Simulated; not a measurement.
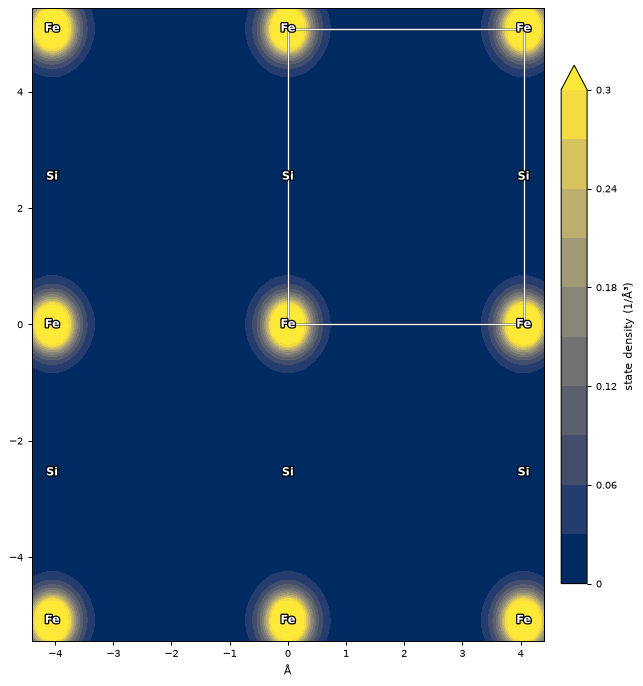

*Fe2Si. Density of the Kohn–Sham states from −0.25 to +0.25 eV about the Fermi level (the states at the Fermi level), scaled to one electron a cell: a map on the (100) plane of the conventional cell.*

Space group P-3m1; not relaxed (largest force 0.5 eV/Å); the calculation finds a residual pressure of about −12 GPa at this fixed cell; spin-polarised. Net moment 7.2 μB in the 6-atom cell of the calculation; not all magnetic orders were tried.

Level of theory: DFT PBE, scalar-relativistic, plane waves, PAW.

In a PAW calculation such maps are meaningful between the atoms, not at the nuclei.

Describe these states.

Answer. Löwdin projections on the PAW files' atomic orbitals give Fe 3d (85 %) and Si 3p (10 %).
- In space (atomic cells sized by Bader volumes) the density divides as Fe about 90 % and Si about 10 %.
- Its net spin polarisation is −29 % (up less down).
- Little of the density lies between the atoms' surroundings.

Cost of the run: 50 s on 2 threads of Arm Neoverse N1, on a shared host, peak memory 0.76 GiB.
